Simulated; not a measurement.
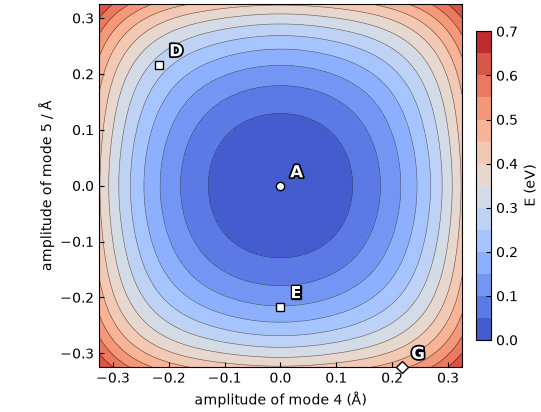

BiTe (Fm-3m, No. 225; 2 atoms in the cell). The energy is mapped over two normal modes frozen in (zone-centre modes of the 2-atom cell of this scan). First axis: amplitude of mode 4 (87 cm⁻¹), largest displacement. Second axis: amplitude of mode 5 (87 cm⁻¹), largest displacement. Nothing is relaxed (the cell and all other modes fixed). Grid: 7 × 7 points; 10 points were computed and 39 follow by symmetry. Points are written as (first, second). Energies: eV per cell, counted from the lowest grid point. Theory: DFT PBE, scalar-relativistic, plane waves, PAW. Settings: cutoff 420 eV, k-mesh 12×12×12, gaussian smearing 0.15 eV, no spin polarisation.

In the figure: filled contours, lettered points. Between grid points the surface is interpolated.

What kind of point is each of A, D, E: minimum, saddle, maximum or slope?

A: minimum; D: on a slope; E: on a slope. (In these two coordinates alone; a stationary point may lie a little off the grid point.)

Rank the lettered points by energy, lowest first.

A (0.000 eV), E (0.152 eV), D (0.277 eV), G (0.488 eV).

Time and hardware: the run behind this (2 atoms in its input) took 5.9 min (wall time) on one thread of Arm Neoverse V2. Launch command: `dft run input.yaml --threads 1 --pin off --max-ram 2048MiB --backend cpu --events-out ev --progress --plain --runs-dir out`. The host was shared, and the program was a development build.
